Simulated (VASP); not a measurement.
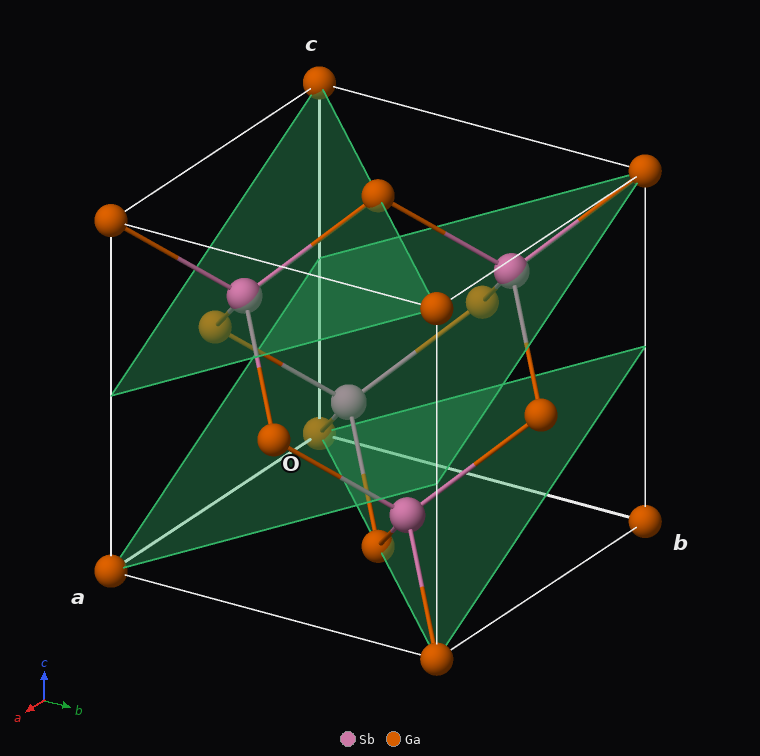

Crystal: GaSb, coordinates from a relaxation with VASP Kohn-Sham DFT of a periodic cell, PBEsol with D3, VASP PAW PBE potentials, recommended in VASP 6.6.1. Every member of one family of equally spaced planes, hx + ky + lz = a whole number, that cuts the unit cell is shaded (one member passes through the origin O). Symmetry computed with spglib at a tolerance of 0.002 Å; standard conventional cell.

a = 6.079 Å, b = 6.079 Å, c = 6.079 Å, α = 90.00°, β = 90.00°, γ = 90.00°.

Q: What are the Miller indices?

A: (1 −1 2); the opposite sign names the same planes. The member next to the origin meets the axes a at 1, b at −1, c at 1/2.

Q: What is the spacing?

A: d = 2.482 Å.

Q: Which atoms of the cell lie in these planes (within 0.03 Å)?

A: 2 of the 4 Sb, 2 of the 4 Ga.

Q: The space group is No. 216, F-43m. How many reflections hkl are equivalent to this one (itself included), and does it occur?

A: 24 reflections are equivalent in the Laue class m-3m. The reflection is systematically absent, by the centring.

The PBEsol+D3 cell relaxation behind this (2 atoms in its input) took 39 s of wall time on one MPI rank of Intel Xeon 6975P-C (Granite Rapids). The command was `mpirun -np 1 vasp_std > vasp.out`. The host was shared, so the time is rough.
